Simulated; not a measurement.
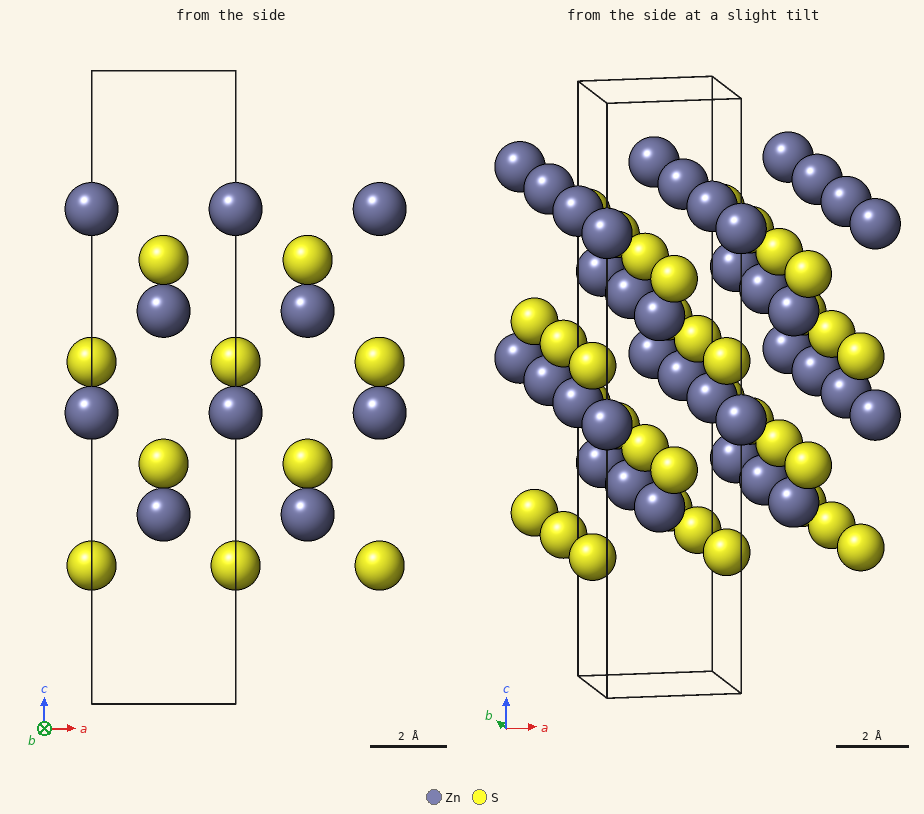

A spheres-only picture of a periodic slab, seen from the side and from the side at a slight tilt. The surface normal points up in side views; the box is the simulation cell. 2×3 cells are drawn in the plane, with atoms at the edges repeated.

The cell holds 4 Zn, 4 S.

### Name the terminations.

The top face ends in Zn, the bottom face in S. The faces differ, so the slab can carry a dipole.

### What is the slab's thickness, atom centre to atom centre?

About 9 Å from the lowest to the highest atom, with about 7 Å of vacuum to the next image.

### What layers make up the slab, from top to bottom?

Eight planes: Zn / S / Zn / S / Zn / S / Zn / S.

Starting structure: a structure as deposited in the Crystallography Open Database. The crystal was then opened or pressed together across a cut. It went into a calculation with the program.

At this level of theory the run's own cell isn't at rest (forces up to 0.7 eV/Å), so its distances can differ from those at equilibrium, the more so the softer the solid.

Timing: the PBE single point behind this (8 atoms in its input) took 23 s of wall time on 2 threads of Arm Neoverse V2, with a peak memory of 0.59 GiB. The host was shared, so the time is rough. The program was a development build.
